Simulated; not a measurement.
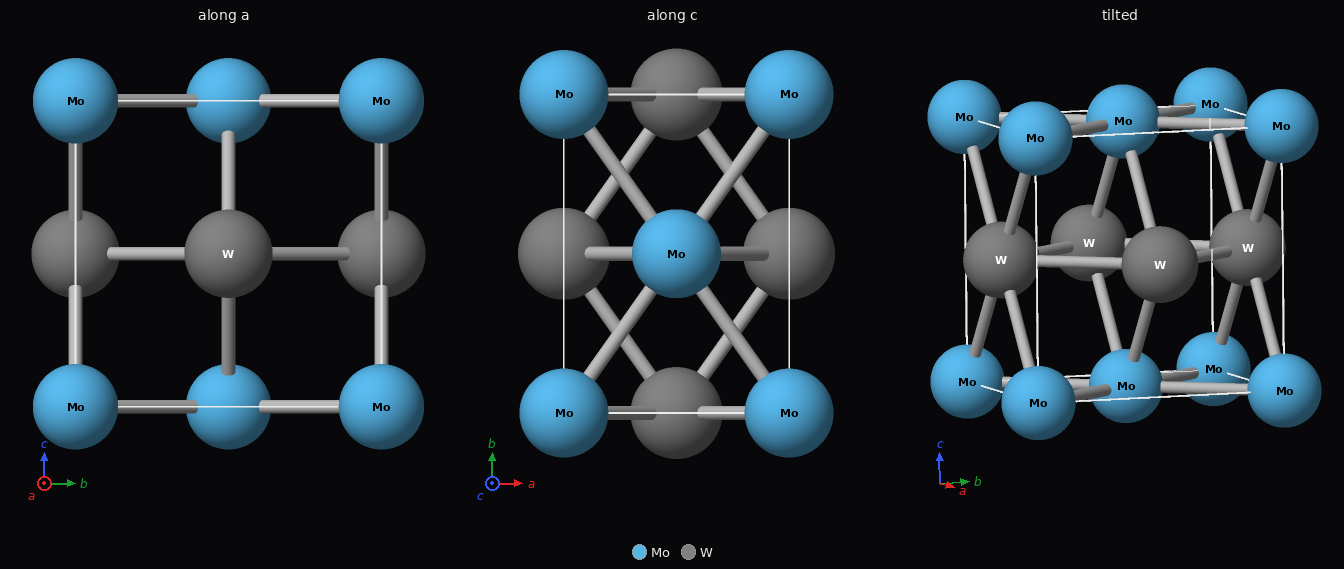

The image is a ball-and-stick drawing of a crystal, viewed along the a axis, along the c axis and slightly off an axis. The conventional unit cell is outlined; an atom on or near a face, edge or corner is repeated at each equivalent position.

Cell dimensions are a = 3.142 Å, b = 4.444 Å, c = 4.446 Å, α = 90.00°, β = 91.72°, γ = 90.00°.

Connected in the drawing: Mo–Mo up to 3.05 Å, Mo–W up to 3.01 Å, W–W up to 3.05 Å (cut-off distances).

> What is the chemical formula?

MoW. The cell holds 2 Mo, 2 W, counting shared atoms by their share.

> Identify the Bravais lattice.

Base-centred monoclinic.

> Name the space group.

C2/m (No. 12), with Mo on 2a and W on 2d.

> Is the bonded network molecular, chain-like, layered or three-dimensional?

The bonds build a three-dimensional framework.

Starting structure: a structure listed in the Materials Project. Later steps of the study changed the cell or its atoms. It went into a calculation with the program.

The PBEsol single point behind this (4 atoms in its input) took 23 s of wall time on one thread (processor not recorded). Command: `dft run input.yaml --threads 1 --pin off --max-ram 1331MiB --backend cpu --events-out ev --progress --plain --runs-dir out`. The program was a development build.
